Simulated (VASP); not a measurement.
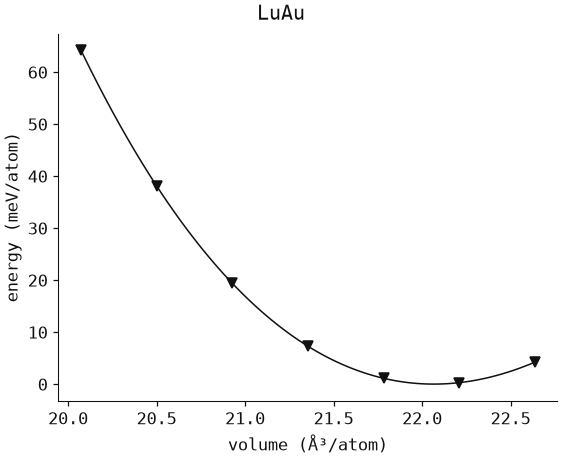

Plotted: energy against volume for LuAu, space group Pm-3m (No. 221).

Starting cell:
```
CELL_PARAMETERS angstrom
3.49550 0.00000 0.00000
0.00000 3.49550 0.00000
0.00000 0.00000 3.49550
ATOMIC_POSITIONS crystal
Au 0.00000 0.00000 0.00000
Lu 0.50000 0.50000 0.50000
```

How it was computed, with VASP 6.6.1: plane-wave DFT, no spin polarisation; energies at scaled volumes of the given cell, shape and fractions fixed, counted from the fit's minimum, third-order Birch-Murnaghan fit. Level: PBE.

- k mesh: 8×8×8
- occupations: Fermi–Dirac
- smearing width: 0.05 eV
- potentials: VASP PAW PBE potentials, recommended
- wave cutoff: 520 eV

This calculation gives: equilibrium volume 22.07 Å³/atom and bulk modulus 95.9 GPa.

Now Lu is replaced by Y on all its sites, which gives YAu in the same structure. What happens?

The equilibrium volume rises from 22.07 to 23.36 Å³/atom (+5.8 %) and the bulk modulus falls from 95.9 to 85.0 GPa (−11 %).

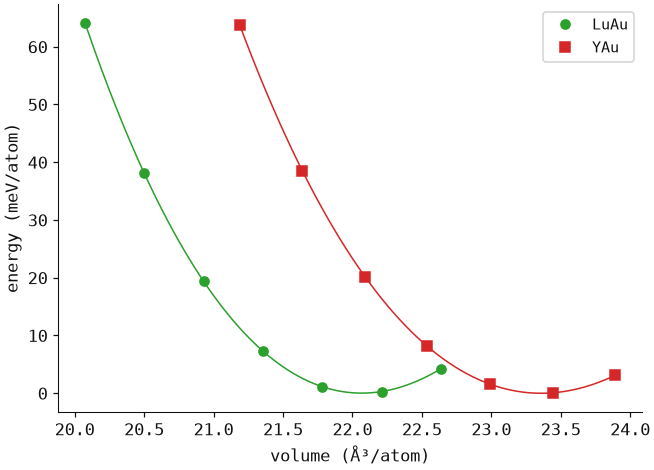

The two results together.

For both, limits of the calculation: spin-orbit coupling left out, heavy elements.

V0 and the bulk modulus come from third-order Birch–Murnaghan fits.

Wall time of the runs with 2 atoms in the input: PBE single point (2 runs), 21 to 83 s each; PBE equation of state (14 runs), 16 s to 8.4 min each. They ran on one MPI rank of AMD EPYC 7R43 (Zen 3) or AMD EPYC 9R45 (Zen 5). Launch command: `mpirun -np 1 vasp_std > vasp.out`. This isn't a like-for-like benchmark. The hosts were shared with other jobs, which can slow a run.
